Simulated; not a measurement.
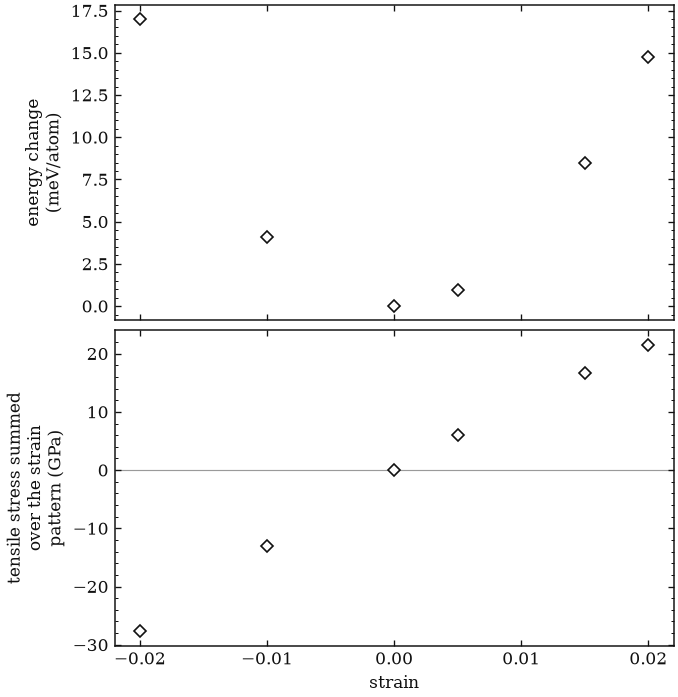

Method: homogeneous strain of a crystal along one Voigt pattern with engineering shear, fractional coordinates fixed, by plane-wave density functional theory with PAW datasets, free energies less that of the undisturbed cell; scalar-relativistic. Level: PBEsol, collinear spin.

```tsv
setting	value
wave cutoff	420 eV
k mesh	30×30×16
occupations	Gaussian
smearing width	0.15 eV
k shift	(0, 0, 0) (mesh steps)
start	relaxed
strain pattern	(1, 1, 0, 0, 0, 0) (xx yy zz yz xz xy with engineering shear)
```

Starting cell:
```
CELL_PARAMETERS angstrom
2.45642 0.00000 0.00000
-1.22821 2.12732 0.00000
0.00000 0.00000 3.96947
ATOMIC_POSITIONS crystal
Co 0.66667 0.33333 0.25000
Co 0.33333 0.66667 0.75000
```

**Figure.** Energy change and tensile stress summed over the strain pattern against strain for Co, space group P6_3/mmc (No. 194).

The energy rises on both sides of the starting structure, which is therefore the lowest of these points. The energy change is 16.98 meV/atom at strain −0.020 and 14.77 meV/atom at 0.020; the lowest computed point is at strain 0.000 (0.00 meV/atom), and no other minimum shows among the points. The tensile stress summed over the strain pattern rises from −27.7 GPa at strain −0.020 to 21.5 GPa at 0.020, and changes sign near 0.000.

Limits of the calculation: state may not be the lowest.

Timing: 6 of the runs behind this (PBEsol single point; inputs of 2 atoms) needed 63 to 75 s of wall time each (median 65 s), on one thread of Intel Xeon Platinum 8259CL (Skylake/Cascade Lake). Launch command: `dft run input.yaml --threads 1 --pin off --max-ram 2560MiB --backend cpu --events-out ev --progress --plain --runs-dir out`. The hosts were shared with other jobs. The program was a development build.
